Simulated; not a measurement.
System: F on a slab of content WC.

Structure:
```
CELL_PARAMETERS angstrom
2.89840 0.00000 0.00000
-1.44920 3.78100 0.00000
0.00000 0.00000 22.94440
ATOMIC_POSITIONS crystal
W 0.72036 0.44073 0.37046
C 0.00709 0.01418 0.38410
W 0.44073 0.88145 0.45228
C 0.72745 0.45490 0.46591
W 0.16071 0.32195 0.53469
C 0.44510 0.89103 0.54720
W 0.87611 0.75293 0.61495
C 0.18070 0.36178 0.62715
```

How it was computed, with an electronic-structure code: energy and height of an adatom over a grid of places on the top face of the given rigid slab, only its height relaxed, places count in fractions of the surface's own cell from its highest atom, energies count from the lowest place, plane waves with PAW datasets, Γ-centred k mesh. Level: PBEsol, no spin polarisation.

wave cutoff 420 eV; k mesh 11×8×1; occupations Gaussian; smearing width 0.1 eV; boundary dipole corrected; surface cell (1, 1).

Predict the energy of the adatom over the surface cell, seen from above.

The lowest grid place is (0.25, 0.5) in fractions of the surface cell, with the adatom 1.22 Å high; the highest is (0.5, 0), 2.13 eV above it, at a height of 1.51 Å. On top of the highest surface atom it lies 1.84 eV above the lowest place. The adsorption energy at the lowest place is −4.60 eV, counted from the clean slab and the free adsorbate.

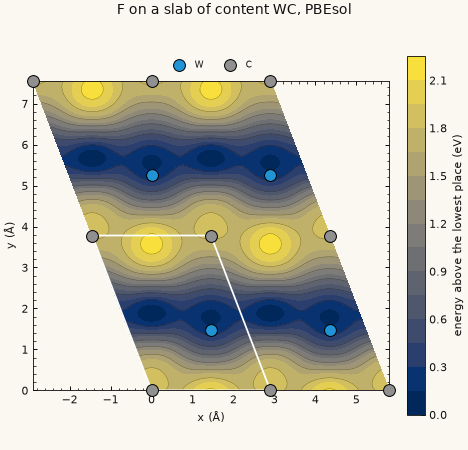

The map is interpolated from a 4×4 grid and repeated; circles mark the atoms within 1 Å of the top, the white lines the surface cell, whose origin is the highest atom.

Keep in mind: k mesh lowers the symmetry; no spin polarisation, a magnetic state may lie lower; xc potential rough in thin density.

Timing: 14 timed runs behind this (PBEsol relaxation; inputs of 8 to 9 atoms) took 74 s to 3.2 min of wall time each (median 2.1 min), on 2 threads of Arm Neoverse V2 or Intel Xeon Platinum 8488C (Sapphire Rapids). Launch command: `dft run input.yaml --threads 2 --pin off --max-ram 5120MiB --backend cpu --events-out ev --progress --plain --runs-dir out`. The hosts were shared with other jobs. The program was a development build.
